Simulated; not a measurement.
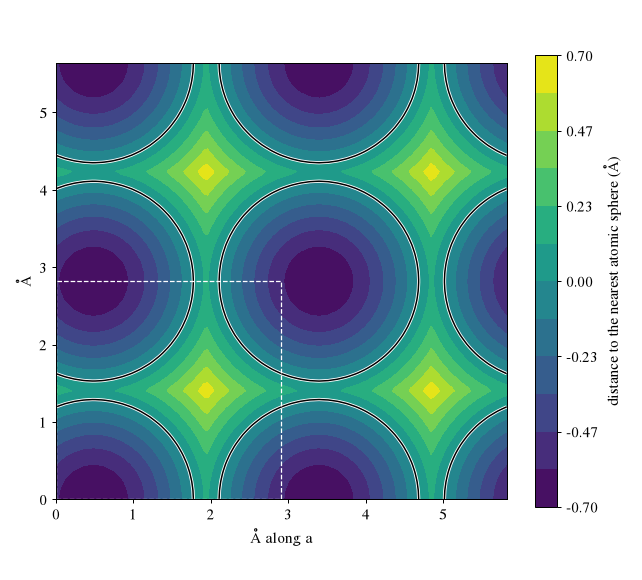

Map of the distance to the nearest atomic sphere in MoC (P-6m2), computed on the section y = 0.333 (parallel to a and c; the dashed line is one cell). The black line marks the spheres' surfaces; positive values are empty space; unlabelled circles belong to atoms above or below the section.

Hard-sphere model; covalent radii (Cordero): Mo 1.54 Å, C 0.76 Å.

The cell is taken from the input geometry of an electronic-structure calculation (not necessarily at equilibrium).

```
Mo C
1.0
     2.91199    0.00000    0.00000
    -1.45600    2.52186    0.00000
     0.00000    0.00000    2.82038
Mo C
1 1
Cartesian
  0.0000 0.0000 0.0000
  0.0000 1.6812 1.4102
```

Question: Where is the largest hole in this section, and how large is it?

Answer: At 0.667, 0.333, 0.500 (fractional), where the distance reaches 0.65 Å; it is enclosed by 6 Mo (then 3 C) in a trigonal prismatic arrangement. It is the largest hole of the crystal.

Question: How much of the crystal lies outside the spheres?

Answer: About 20 % of the cell's volume, and 36 % of this section's area.

Question: What can pass through?

Answer: The largest sphere that fits anywhere has a diameter of 1.31 Å; the largest that can travel through the crystal, about 0.3 Å.

Time and hardware: a run of the PBE single point behind this (2 atoms in its input) took 4 s (wall time) on 2 threads (processor not recorded). The program was a development build.
